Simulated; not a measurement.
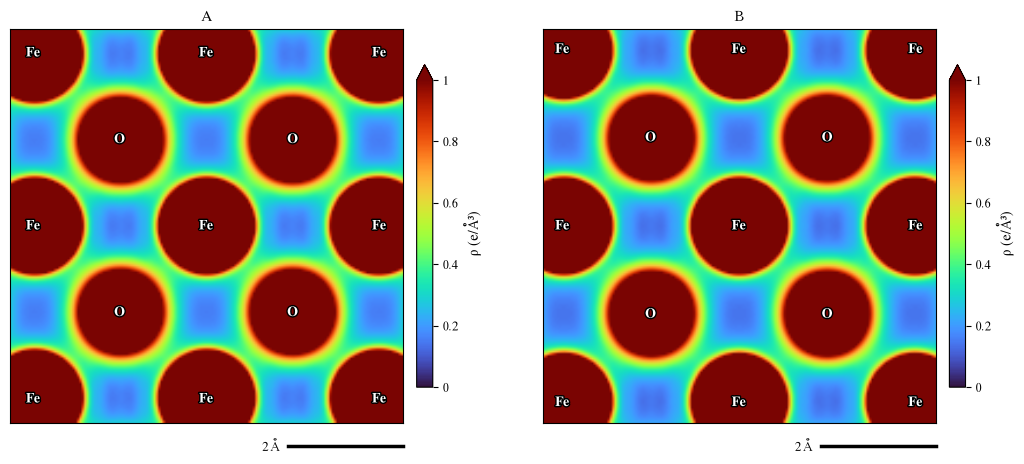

FeO. The valence charge density (pseudo) of two cells that differ in size, on the (011) plane of each (indices in the axes of the calculation cell), at one length scale and on one colour scale; one has 9.6 and the other 10.2 Å³ an atom.

Space group Fm-3m; spin-polarised.

Theory: Kohn-Sham DFT of a periodic cell, PBE, JTH PAW.

Core electrons are frozen (PAW), and the valence fields are smoothed inside the atomic spheres.

The larger cell:

```cif
data_structure
_symmetry_space_group_name_H-M 'P 1'
_symmetry_Int_Tables_number 1
_cell_length_a 3.0684
_cell_length_b 3.0684
_cell_length_c 3.0684
_cell_angle_alpha 60.000
_cell_angle_beta 60.000
_cell_angle_gamma 60.000
_cell_volume 20.43
loop_
_atom_site_label
_atom_site_type_symbol
_atom_site_fract_x
_atom_site_fract_y
_atom_site_fract_z
_atom_site_occupancy
Fe1 Fe 0.00000 0.00000 0.00000 1
O1 O 0.50000 0.50000 0.50000 1
```

The smaller cell: a = 3.007 Å, b = 3.007 Å, c = 3.007 Å, α = 60.00°, β = 60.00°, γ = 60.00°.

> Which panel shows the smaller cell, and what does the compression change?

Panel A is the smaller cell, by 6 % in volume. From the larger cell to the smaller, Fe–O goes from 2.17 to 2.13 Å, and the density at its midpoint from 0.39 to 0.43 e/Å³; the pressure goes from −3.8 to 8 GPa.

Cost: of two timed runs behind this (PBE single point; inputs of 2 atoms), the shorter needed 7.2 s of wall time and the longer 7.4 s, on 2 threads of Intel Xeon Platinum 8259CL (Skylake/Cascade Lake). Launch command: `dft run input.yaml --threads 2 --pin off --max-ram 5632MiB --backend cpu --events-out ev --progress --plain --runs-dir out`. The hosts were shared, and the program was a development build.
